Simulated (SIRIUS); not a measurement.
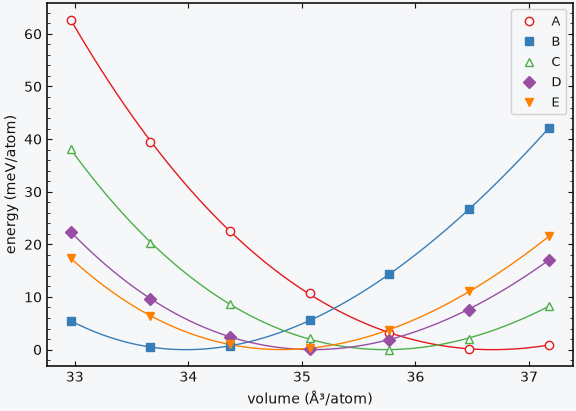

Plotted: energy against volume, with one curve for each functional, for Bi (space group R-3m). The labels are replaced by letters. In alphabetical order the cases are: LDA; PBE; PBE + D3; PBE + D3(BJ); PBEsol.

Calculation (SIRIUS 7.12.0): all-electron LAPW DFT, no spin polarisation; energies at scaled volumes of the given cell, shape and fractions fixed, counted from the fit's minimum, third-order Birch-Murnaghan fit. All runs: no spin polarisation.

occupations Fermi–Dirac; smearing width 0.05 eV; potentials all electron FP LAPW.

Q: Which letter stands for which functional?

A: A: PBE; B: LDA; C: PBE + D3; D: PBE + D3(BJ); E: PBEsol.

Limits of the calculation: spin-orbit coupling left out, heavy elements; the atomic fractions, and in a volume scan the shape, are frozen while scaling, which makes layered, chain and framework solids too stiff.

Timing: 5 timed runs behind this (inputs of 2 atoms) needed 11 to 26 min of wall time each (median 15 min), on one thread of various AMD EPYC, Arm Neoverse and Intel Xeon processors. The hosts were shared with other jobs, which can slow a run.
